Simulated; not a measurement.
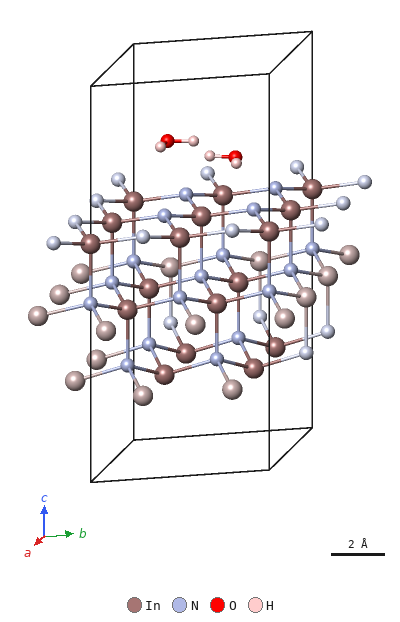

*The structure as given in the input (ball-and-stick view of the cell of the calculation, with the vacuum cut short, seen slightly off an axis; neighbours outside the cell are drawn fainter). An atom can appear more than once, as a periodic image.*

## Run report: In₆H₂N₆O, geometry relaxation (part 1 of 3)

In₆H₂N₆O (slab, 30 atoms in the cell), computed with DFT PBE+D3(BJ), scalar-relativistic, plane waves, PAW, no spin polarisation.

The structure derives from a Materials Project entry. The input holds or restrains some coordinates. Forces given for the steps count only the free coordinates. It belongs to a series of runs on one base structure; here: 2 H2O a cell, flat, over a bridge In-In site.

### The program's output
```
Engine: dft, x86_64-unknown-linux-gnu
Pseudopotentials: kind: paw
Pseudopotential: In, paw, valence charge 13, recommended cutoff 420 eV (normal), In.paw
Pseudopotential: N, paw, valence charge 5, recommended cutoff 420 eV (normal), N.paw
Pseudopotential: O, paw, valence charge 6, recommended cutoff 420 eV (normal), O.paw
Pseudopotential: H, paw, valence charge 1, recommended cutoff 420 eV (normal), H.paw
Functional definition: PBE
  parameter kappa = 0.804
  parameter beta = 0.06672455060314922
  exchange = pbe_x(kappa = kappa, mu = beta*pi^2/3)
  correlation = pbe_c(beta = beta)
Crystal: 30 atoms, lattice volume = 1067.211 Å³
Basis set: ecut = 420 eV, 20859 PW (Γ), exchange–correlation on 96×96×360 points (8 copies of the dense FFT grid, shifted against one another)
Bands: 146, of which v1, the nominal top of the filled ones, is band 116 counted from 1 (115 counted from 0)
Symmetry: 1 space group operations
Space group: P1 (ITA 1), of the structure as read, at distance tolerance 1.0e-4 Å
k-points: 5 of 9 (time reversal used)
Non-local potential: In, projectors of the file, l = 0: 2, l = 1: 2, l = 2: 2, l = 3: 2
Non-local potential: N, projectors of the file, l = 0: 2, l = 1: 2, l = 2: 1
Non-local potential: O, projectors of the file, l = 0: 2, l = 1: 2, l = 2: 1
Non-local potential: H, projectors of the file, l = 0: 2, l = 1: 1
PAW form: soft (Blöchl's): semilocal exchange-correlation on the pseudo side does not see the compensation charge
PAW one-centre angular grid: In, 590 points (default); XC on 64 Gauss nodes
PAW one-centre angular grid: N, 110 points (default); XC on 64 Gauss nodes
PAW one-centre angular grid: O, 110 points (default); XC on 64 Gauss nodes
PAW one-centre angular grid: H, 110 points (default); XC on 64 Gauss nodes
Initial density: superposition of atomic densities (neutral atoms: chi_scale 0, normalization atom), corrected by the library's trained network
Initial wavefunctions: pseudopotential atomic-orbital guess
Functional: x = pbe(κ = 0.804, μ = 0.2195149727645171), c = pbe(β = 0.06672455060314922)
SCF iter   1: F=—  HF=-72972.824002 eV  |F-HF|=—  |Δ(HF+E_count)|=         —  Δρ=1.23e-2  dr2=9.46e0  ethr=1.77e-3  p=-0.237 e·Å  D=-4.01e-2 V/Å  ΔV_dip=0.98 eV  dr2_dipole=4.65e0  V_vac-E_F(+/−)=4.87/3.89 eV  ⟨swp⟩=6.0  Hψ=3018  notcnv=0  defer=75
efield: sawtooth ramp at fractional position 0.9794 (placed from the atoms, in the widest stretch of the axis that holds none; the zero of the levels goes with the place), width 0.0400; the density the first Hamiltonian is built on has a dipole p = -0.237 e·Å; the dipole correction subtracts the counter field D = -4.01e-2 V/Å, which shifts the + side's vacuum level by +0.98 eV against the − side's; the planar-averaged density in the ramp window peaks in size at 4.8e-5 e/Å³
preconditioner: auto → LDOS  [metal: Δε(μ)=0.081 eV  Ē_g=14.119 eV  σ=0.100 eV  W_gap=0.43  n_scr=190 (ndim 8)  ℏωp=17.3 eV  f_vac=0.561  D(μ)=4.05/eV (n_scr^D=6)  β→1.0]
SCF iter   2: F=—  HF=-72973.911573 eV  |F-HF|=—  |Δ(HF+E_count)|=    1.09e0  Δρ=3.30e-2  dr2=1.10e2  ethr=1.77e-3  p=-0.695 e·Å  D=-1.18e-1 V/Å  ΔV_dip=2.89 eV  dr2_dipole=5.29e1  V_vac-E_F(+/−)=5.59/2.70 eV  ⟨swp⟩=2.8  Hψ=896  notcnv=0  defer=103  recentre
SCF iter   3: F=—  HF=-72972.622355 eV  |F-HF|=—  |Δ(HF+E_count)|=    1.29e0  Δρ=8.12e-3  dr2=4.71e0  ethr=1.77e-3  p=-0.325 e·Å  D=-5.51e-2 V/Å  ΔV_dip=1.35 eV  dr2_dipole=2.31e0  V_vac-E_F(+/−)=5.02/3.67 eV  ⟨swp⟩=2.6  Hψ=1026  notcnv=0  defer=88
SCF iter   4: F=—  HF=-72972.513098 eV  |F-HF|=—  |Δ(HF+E_count)|=   1.09e-1  Δρ=3.41e-3  dr2=2.13e-1  ethr=1.77e-3  p=-0.448 e·Å  D=-7.60e-2 V/Å  ΔV_dip=1.86 eV  dr2_dipole=5.69e-3  V_vac-E_F(+/−)=5.25/3.39 eV  ⟨swp⟩=1.0  Hψ=840  notcnv=0  defer=94
SCF iter   5: F=—  HF=-72972.502180 eV  |F-HF|=—  |Δ(HF+E_count)|=   1.09e-2  Δρ=1.70e-3  dr2=1.05e-1  ethr=9.18e-5  p=-0.446 e·Å  D=-7.56e-2 V/Å  ΔV_dip=1.85 eV  dr2_dipole=3.64e-2  V_vac-E_F(+/−)=5.26/3.41 eV  ⟨swp⟩=1.8  Hψ=622  notcnv=0  defer=103
SCF iter   6: F=—  HF=-72972.504073 eV  |F-HF|=—  |Δ(HF+E_count)|=   1.89e-3  Δρ=2.30e-3  dr2=2.19e-1  ethr=4.54e-5  p=-0.452 e·Å  D=-7.66e-2 V/Å  ΔV_dip=1.88 eV  dr2_dipole=8.30e-2  V_vac-E_F(+/−)=5.29/3.41 eV  ⟨swp⟩=2.0  Hψ=645  notcnv=0  defer=103
SCF iter   7: F=—  HF=-72972.503052 eV  |F-HF|=—  |Δ(HF+E_count)|=   1.02e-3  Δρ=6.65e-4  dr2=2.34e-2  ethr=4.54e-5  p=-0.469 e·Å  D=-7.96e-2 V/Å  ΔV_dip=1.95 eV  dr2_dipole=7.55e-3  V_vac-E_F(+/−)=5.32/3.37 eV  ⟨swp⟩=1.0  Hψ=618  notcnv=0  defer=103
SCF iter   8: F=—  HF=-72972.503825 eV  |F-HF|=—  |Δ(HF+E_count)|=   7.73e-4  Δρ=8.02e-4  dr2=3.17e-2  ethr=1.01e-5  p=-0.471 e·Å  D=-7.99e-2 V/Å  ΔV_dip=1.96 eV  dr2_dipole=1.07e-2  V_vac-E_F(+/−)=5.32/3.37 eV  ⟨swp⟩=1.2  Hψ=731  notcnv=0  defer=103
SCF iter   9: F=—  HF=-72972.503617 eV  |F-HF|=—  |Δ(HF+E_count)|=   2.08e-4  Δρ=3.13e-4  dr2=2.48e-3  ethr=1.01e-5  p=-0.469 e·Å  D=-7.96e-2 V/Å  ΔV_dip=1.95 eV  dr2_dipole=2.74e-4  V_vac-E_F(+/−)=5.32/3.37 eV  ⟨swp⟩=1.0  Hψ=618  notcnv=0  defer=103
SCF iter  10: F=—  HF=-72972.503563 eV  |F-HF|=—  |Δ(HF+E_count)|=   5.35e-5  Δρ=1.68e-4  dr2=6.41e-4  ethr=1.07e-6  p=-0.471 e·Å  D=-7.98e-2 V/Å  ΔV_dip=1.96 eV  dr2_dipole=8.27e-5  V_vac-E_F(+/−)=5.33/3.37 eV  ⟨swp⟩=1.8  Hψ=654  notcnv=0  defer=103
SCF iter  11: F=—  HF=-72972.503595 eV  |F-HF|=—  |Δ(HF+E_count)|=   3.20e-5  Δρ=9.41e-5  dr2=1.32e-4  ethr=2.76e-7  p=-0.472 e·Å  D=-8.00e-2 V/Å  ΔV_dip=1.96 eV  dr2_dipole=3.50e-7  V_vac-E_F(+/−)=5.33/3.37 eV  ⟨swp⟩=2.0  Hψ=731  notcnv=0  defer=103
SCF iter  12: F=-72972.503594 eV  HF=-72972.503608 eV  |F-HF|=1.38e-5  |Δ(HF+E_count)|=   1.27e-5  Δρ=4.42e-5  dr2=3.26e-5  ethr=1.72e-8  p=-0.473 e·Å  D=-8.02e-2 V/Å  ΔV_dip=1.97 eV  dr2_dipole=5.42e-8  V_vac-E_F(+/−)=5.33/3.37 eV  ⟨swp⟩=24.8  Hψ=7950  notcnv=0
SCF 1 converged in 12 iterations: F = -72972.503594 eV  dr2 = 3.26e-5
  greatest PAW one-centre occupation: 0.984 electrons in one spin orbital (limit 2), on the In atom at site 19 (counted from 0), in its partial waves of l = 2
relax step   1: F+E_penalty+E_count = -72972.50359422 eV  Δ(F+E_penalty+E_count) = +0.000e0 eV  max|allowed force component| = 9.027e-1 eV/Å  Δτ_max = 0.0000 Å  (12 SCF iters, dr2 threshold 4.00e-5 eV, accepted)
Initial density: handed on by an earlier stage of this run
Initial wavefunctions: those handed on with the density
iter 1 solved again at ethr=1.08e-3 eV; its pass at ethr=3.10e-3 eV (dr2=2.50e0 eV) is discarded
SCF iter   1: F=—  HF=-72973.124938 eV  |F-HF|=—  |Δ(HF+E_count)|=         —  Δρ=1.18e-2  dr2=2.51e0  ethr=1.08e-3  p=-0.473 e·Å  D=-8.02e-2 V/Å  ΔV_dip=1.97 eV  dr2_dipole=1.06e0  V_vac-E_F(+/−)=5.40/3.43 eV  ⟨swp⟩=1.4  Hψ=2695  notcnv=0  defer=94
efield: sawtooth ramp at fractional position 0.9794 (handed on by an earlier solve), width 0.0400; the density the first Hamiltonian is built on has a dipole p = -0.473 e·Å; the dipole correction subtracts the counter field D = -8.02e-2 V/Å, which shifts the + side's vacuum level by +1.97 eV against the − side's; the planar-averaged density in the ramp window peaks in size at 2.1e-6 e/Å³
preconditioner: auto → LDOS  [insulator: Δε(μ)=0.117 eV  Ē_g=14.074 eV  σ=0.100 eV  W_gap=0.59  n_scr=190 (ndim 8)  ℏωp=17.3 eV  f_vac=0.562  D(μ)=12.96/eV (n_scr^D=64)  ε∞_Penn≈2.5  β→1.0]
SCF iter   2: F=—  HF=-72972.929117 eV  |F-HF|=—  |Δ(HF+E_count)|=   1.96e-1  Δρ=6.39e-3  dr2=1.35e0  ethr=1.08e-3  p=-0.700 e·Å  D=-1.19e-1 V/Å  ΔV_dip=2.91 eV  dr2_dipole=4.56e-1  V_vac-E_F(+/−)=6.23/3.33 eV  ⟨swp⟩=2.4  Hψ=1234  notcnv=0  defer=94
SCF iter   3: F=—  HF=-72972.920119 eV  |F-HF|=—  |Δ(HF+E_count)|=   9.00e-3  Δρ=1.69e-3  dr2=6.86e-2  ethr=5.82e-4  p=-0.644 e·Å  D=-1.09e-1 V/Å  ΔV_dip=2.68 eV  dr2_dipole=2.30e-2  V_vac-E_F(+/−)=6.05/3.37 eV  ⟨swp⟩=2.0  Hψ=1086  notcnv=0  defer=101
SCF iter   4: F=—  HF=-72972.911352 eV  |F-HF|=—  |Δ(HF+E_count)|=   8.77e-3  Δρ=1.01e-3  dr2=2.09e-2  ethr=2.96e-5  p=-0.663 e·Å  D=-1.12e-1 V/Å  ΔV_dip=2.76 eV  dr2_dipole=1.69e-3  V_vac-E_F(+/−)=6.12/3.36 eV  ⟨swp⟩=2.0  Hψ=1155  notcnv=0  defer=101
SCF iter   5: F=—  HF=-72972.912455 eV  |F-HF|=—  |Δ(HF+E_count)|=   1.10e-3  Δρ=1.06e-3  dr2=2.59e-2  ethr=9.00e-6  p=-0.683 e·Å  D=-1.16e-1 V/Å  ΔV_dip=2.84 eV  dr2_dipole=2.32e-3  V_vac-E_F(+/−)=6.20/3.36 eV  ⟨swp⟩=2.0  Hψ=833  notcnv=0  defer=101
SCF iter   6: F=—  HF=-72972.911124 eV  |F-HF|=—  |Δ(HF+E_count)|=   1.33e-3  Δρ=5.98e-4  dr2=7.79e-3  ethr=9.00e-6  p=-0.691 e·Å  D=-1.17e-1 V/Å  ΔV_dip=2.87 eV  dr2_dipole=5.36e-4  V_vac-E_F(+/−)=6.24/3.37 eV  ⟨swp⟩=2.0  Hψ=941  notcnv=0  defer=102
SCF iter   7: F=—  HF=-72972.911313 eV  |F-HF|=—  |Δ(HF+E_count)|=   1.89e-4  Δρ=1.93e-4  dr2=4.80e-4  ethr=3.36e-6  p=-0.696 e·Å  D=-1.18e-1 V/Å  ΔV_dip=2.89 eV  dr2_dipole=1.92e-5  V_vac-E_F(+/−)=6.26/3.37 eV  ⟨swp⟩=2.0  Hψ=702  notcnv=0  defer=102
SCF iter   8: F=—  HF=-72972.911650 eV  |F-HF|=—  |Δ(HF+E_count)|=   3.37e-4  Δρ=1.18e-4  dr2=2.60e-4  ethr=2.07e-7  p=-0.697 e·Å  D=-1.18e-1 V/Å  ΔV_dip=2.90 eV  dr2_dipole=1.33e-6  V_vac-E_F(+/−)=6.27/3.37 eV  ⟨swp⟩=2.0  Hψ=1047  notcnv=0  defer=102
SCF iter   9: F=—  HF=-72972.911712 eV  |F-HF|=—  |Δ(HF+E_count)|=   6.18e-5  Δρ=5.31e-5  dr2=5.67e-5  ethr=1.12e-7  p=-0.697 e·Å  D=-1.18e-1 V/Å  ΔV_dip=2.90 eV  dr2_dipole=1.19e-7  V_vac-E_F(+/−)=6.27/3.37 eV  ⟨swp⟩=2.0  Hψ=753  notcnv=0  defer=102
SCF iter  10: F=-72972.911732 eV  HF=-72972.911730 eV  |F-HF|=1.32e-6  |Δ(HF+E_count)|=   1.88e-5  Δρ=2.34e-5  dr2=1.22e-5  ethr=2.20e-8  p=-0.698 e·Å  D=-1.18e-1 V/Å  ΔV_dip=2.90 eV  dr2_dipole=6.41e-7  V_vac-E_F(+/−)=6.27/3.38 eV  ⟨swp⟩=22.8  Hψ=8664  notcnv=0
SCF 2 converged in 10 iterations: F = -72972.911732 eV  dr2 = 1.22e-5
relax step   2: F+E_penalty+E_count = -72972.91173178 eV  Δ(F+E_penalty+E_count) = -4.081e-1 eV  max|allowed force component| = 1.122e0 eV/Å  Δτ_max = 0.1996 Å  (10 SCF iters, dr2 threshold 5.09e-5 eV, accepted)
[... from here on the SCF iterations and repeated set-up lines of each step are left out, up to the last step ...]
SCF 3 converged in 8 iterations: F = -72973.034509 eV  dr2 = 4.40e-5
relax step   3: F+E_penalty+E_count = -72973.03450910 eV  Δ(F+E_penalty+E_count) = -1.228e-1 eV  max|allowed force component| = 1.639e0 eV/Å  Δτ_max = 0.1949 Å  (8 SCF iters, dr2 threshold 7.86e-5 eV, accepted)
SCF 4 converged in 7 iterations: F = -72973.184323 eV  dr2 = 7.05e-5
relax step   4: F+E_penalty+E_count = -72973.18432344 eV  Δ(F+E_penalty+E_count) = -1.498e-1 eV  max|allowed force component| = 8.502e-1 eV/Å  Δτ_max = 0.2000 Å  (7 SCF iters, dr2 threshold 1.00e-4 eV, accepted)
SCF 5 converged in 7 iterations: F = -72973.289215 eV  dr2 = 4.51e-5
relax step   5: F+E_penalty+E_count = -72973.28921462 eV  Δ(F+E_penalty+E_count) = -1.049e-1 eV  max|allowed force component| = 8.578e-1 eV/Å  Δτ_max = 0.1942 Å  (7 SCF iters, dr2 threshold 1.00e-4 eV, accepted)
SCF 6 converged in 7 iterations: F = -72973.354886 eV  dr2 = 4.18e-5
relax step   6: F+E_penalty+E_count = -72973.35488590 eV  Δ(F+E_penalty+E_count) = -6.567e-2 eV  max|allowed force component| = 1.002e0 eV/Å  Δτ_max = 0.1942 Å  (7 SCF iters, dr2 threshold 1.00e-4 eV, accepted)
SCF 7 converged in 6 iterations: F = -72973.406109 eV  dr2 = 6.74e-5
relax step   7: F+E_penalty+E_count = -72973.40610933 eV  Δ(F+E_penalty+E_count) = -5.122e-2 eV  max|allowed force component| = 1.321e0 eV/Å  Δτ_max = 0.1952 Å  (6 SCF iters, dr2 threshold 1.00e-4 eV, accepted)
SCF 8 converged in 6 iterations: F = -72973.453974 eV  dr2 = 8.45e-5
relax step   8: F+E_penalty+E_count = -72973.45397433 eV  Δ(F+E_penalty+E_count) = -4.787e-2 eV  max|allowed force component| = 1.075e0 eV/Å  Δτ_max = 0.1953 Å  (6 SCF iters, dr2 threshold 1.00e-4 eV, accepted)
SCF 9 converged in 7 iterations: F = -72973.506389 eV  dr2 = 5.90e-6
relax step   9: F+E_penalty+E_count = -72973.50638903 eV  Δ(F+E_penalty+E_count) = -5.241e-2 eV  max|allowed force component| = 2.539e-1 eV/Å  Δτ_max = 0.2000 Å  (7 SCF iters, dr2 threshold 1.00e-4 eV, accepted)
SCF 10 converged in 7 iterations: F = -72973.524082 eV  dr2 = 1.13e-6
relax step  10: F+E_penalty+E_count = -72973.52408164 eV  Δ(F+E_penalty+E_count) = -1.769e-2 eV  max|allowed force component| = 6.727e-1 eV/Å  Δτ_max = 0.1914 Å  (7 SCF iters, dr2 threshold 4.03e-6 eV, accepted)
SCF 11 converged in 6 iterations: F = -72973.550095 eV  dr2 = 1.39e-5
relax step  11: F+E_penalty+E_count = -72973.55009544 eV  Δ(F+E_penalty+E_count) = -2.601e-2 eV  max|allowed force component| = 4.024e-1 eV/Å  Δτ_max = 0.1740 Å  (6 SCF iters, dr2 threshold 2.83e-5 eV, accepted)
SCF 12 converged in 6 iterations: F = -72973.568455 eV  dr2 = 1.25e-5
relax step  12: F+E_penalty+E_count = -72973.56845465 eV  Δ(F+E_penalty+E_count) = -1.836e-2 eV  max|allowed force component| = 2.120e-1 eV/Å  Δτ_max = 0.1900 Å  (6 SCF iters, dr2 threshold 5.80e-5 eV, accepted)
SCF 13 converged in 6 iterations: F = -72973.587558 eV  dr2 = 7.55e-6
relax step  13: F+E_penalty+E_count = -72973.58755764 eV  Δ(F+E_penalty+E_count) = -1.910e-2 eV  max|allowed force component| = 3.444e-1 eV/Å  Δτ_max = 0.1959 Å  (6 SCF iters, dr2 threshold 1.25e-5 eV, accepted)
SCF 14 converged in 5 iterations: F = -72973.607251 eV  dr2 = 3.06e-5
relax step  14: F+E_penalty+E_count = -72973.60725092 eV  Δ(F+E_penalty+E_count) = -1.969e-2 eV  max|allowed force component| = 2.714e-1 eV/Å  Δτ_max = 0.1927 Å  (5 SCF iters, dr2 threshold 3.29e-5 eV, accepted)
SCF 15 converged in 5 iterations: F = -72973.631083 eV  dr2 = 4.00e-5
relax step  15: F+E_penalty+E_count = -72973.63108292 eV  Δ(F+E_penalty+E_count) = -2.383e-2 eV  max|allowed force component| = 3.714e-1 eV/Å  Δτ_max = 0.1960 Å  (5 SCF iters, dr2 threshold 4.57e-5 eV, accepted)
SCF 16 converged in 5 iterations: F = -72973.670718 eV  dr2 = 8.49e-5
relax step  16: F+E_penalty+E_count = -72973.67071821 eV  Δ(F+E_penalty+E_count) = -3.964e-2 eV  max|allowed force component| = 3.327e-1 eV/Å  Δτ_max = 0.1953 Å  (5 SCF iters, dr2 threshold 8.56e-5 eV, accepted)
SCF 17 converged in 6 iterations: F = -72973.710971 eV  dr2 = 3.32e-5
relax step  17: F+E_penalty+E_count = -72973.71097083 eV  Δ(F+E_penalty+E_count) = -4.025e-2 eV  max|allowed force component| = 2.734e-1 eV/Å  Δτ_max = 0.1954 Å  (6 SCF iters, dr2 threshold 8.88e-5 eV, accepted)
SCF 18 converged in 6 iterations: F = -72973.739982 eV  dr2 = 3.17e-5
relax step  18: F+E_penalty+E_count = -72973.73998174 eV  Δ(F+E_penalty+E_count) = -2.901e-2 eV  max|allowed force component| = 1.710e-1 eV/Å  Δτ_max = 0.1960 Å  (6 SCF iters, dr2 threshold 5.05e-5 eV, accepted)
SCF 19 converged in 7 iterations: F = -72973.759065 eV  dr2 = 6.89e-6
relax step  19: F+E_penalty+E_count = -72973.75906547 eV  Δ(F+E_penalty+E_count) = -1.908e-2 eV  max|allowed force component| = 1.826e-1 eV/Å  Δτ_max = 0.1997 Å  (7 SCF iters, dr2 threshold 1.14e-5 eV, accepted)
SCF 20 converged in 7 iterations: F = -72973.773018 eV  dr2 = 6.15e-6
relax step  20: F+E_penalty+E_count = -72973.77301835 eV  Δ(F+E_penalty+E_count) = -1.395e-2 eV  max|allowed force component| = 1.175e-1 eV/Å  Δτ_max = 0.1947 Å  (7 SCF iters, dr2 threshold 1.30e-5 eV, accepted)
SCF 21 converged in 9 iterations: F = -72973.777920 eV  dr2 = 8.44e-8
relax step  21: F+E_penalty+E_count = -72973.77791986 eV  Δ(F+E_penalty+E_count) = -4.902e-3 eV  max|allowed force component| = 1.100e-1 eV/Å  Δτ_max = 0.1860 Å  (9 SCF iters, dr2 threshold 5.71e-6 eV, accepted)
SCF 22 converged in 6 iterations: F = -72973.779048 eV  dr2 = 3.54e-6
relax step  22: F+E_penalty+E_count = -72973.77904825 eV  Δ(F+E_penalty+E_count) = -1.128e-3 eV  max|allowed force component| = 7.303e-2 eV/Å  Δτ_max = 0.0581 Å  (6 SCF iters, dr2 threshold 5.01e-6 eV, accepted)
SCF 23 converged in 6 iterations: F = -72973.779743 eV  dr2 = 4.82e-7
relax step  23: F+E_penalty+E_count = -72973.77974334 eV  Δ(F+E_penalty+E_count) = -6.951e-4 eV  max|allowed force component| = 3.463e-2 eV/Å  Δτ_max = 0.0274 Å  (6 SCF iters, dr2 threshold 2.35e-6 eV, accepted)
iter 1 solved again at ethr=2.10e-10 eV; its pass at ethr=3.10e-3 eV (dr2=4.88e-7 eV) is discarded
SCF iter   1: F=—  HF=-72973.779769 eV  |F-HF|=—  |Δ(HF+E_count)|=         —  Δρ=5.82e-6  dr2=4.90e-7  ethr=2.10e-10  p=-0.583 e·Å  D=-9.89e-2 V/Å  ΔV_dip=2.42 eV  dr2_dipole=1.68e-9  V_vac-E_F(+/−)=5.74/3.32 eV  ⟨swp⟩=1.0  Hψ=1720  notcnv=0
efield: sawtooth ramp at fractional position 0.9794 (handed on by an earlier solve), width 0.0400; the density the first Hamiltonian is built on has a dipole p = -0.583 e·Å; the dipole correction subtracts the counter field D = -9.89e-2 V/Å, which shifts the + side's vacuum level by +2.42 eV against the − side's; the planar-averaged density in the ramp window peaks in size at 1.4e-6 e/Å³
preconditioner: auto → LDOS  [metal: Δε(μ)=0.090 eV  Ē_g=14.077 eV  σ=0.100 eV  W_gap=0.48  n_scr=190 (ndim 8)  ℏωp=17.3 eV  f_vac=0.563  D(μ)=18.99/eV (n_scr^D=98)  β→1.0]
SCF iter   2: F=—  HF=-72973.779743 eV  |F-HF|=—  |Δ(HF+E_count)|=   2.58e-5  Δρ=4.54e-6  dr2=2.51e-7  ethr=2.10e-10  p=-0.583 e·Å  D=-9.89e-2 V/Å  ΔV_dip=2.42 eV  dr2_dipole=2.16e-10  V_vac-E_F(+/−)=5.74/3.32 eV  ⟨swp⟩=2.8  Hψ=1214  notcnv=0
SCF iter   3: F=-72973.779744 eV  HF=-72973.779743 eV  |F-HF|=4.32e-7  |Δ(HF+E_count)|=   7.46e-8  Δρ=2.40e-6  dr2=9.40e-8  ethr=4.31e-11  p=-0.583 e·Å  D=-9.89e-2 V/Å  ΔV_dip=2.42 eV  dr2_dipole=2.35e-10  V_vac-E_F(+/−)=5.74/3.32 eV  ⟨swp⟩=12.4  Hψ=5748  notcnv=0
SCF 24 converged in 3 iterations: F = -72973.779744 eV  dr2 = 9.40e-8
relax step  24: F+E_penalty+E_count = -72973.77974362 eV  Δ(F+E_penalty+E_count) = -2.783e-7 eV  max|allowed force component| = 3.463e-2 eV/Å  Δτ_max = 0.0000 Å  (3 SCF iters, accepted)
```

The PBE+D3(BJ) relaxation behind this (30 atoms in its input) took 11 min of wall time on 4 threads of Intel Xeon 6975P-C (Granite Rapids), with a peak memory of 3.3 GiB. The command was `dft run input.yaml --threads 4 --pin off --max-ram 10240MiB --backend cpu --events-out ev --progress --plain --runs-dir out`. The host was shared, so the time is rough. The program was a development build.
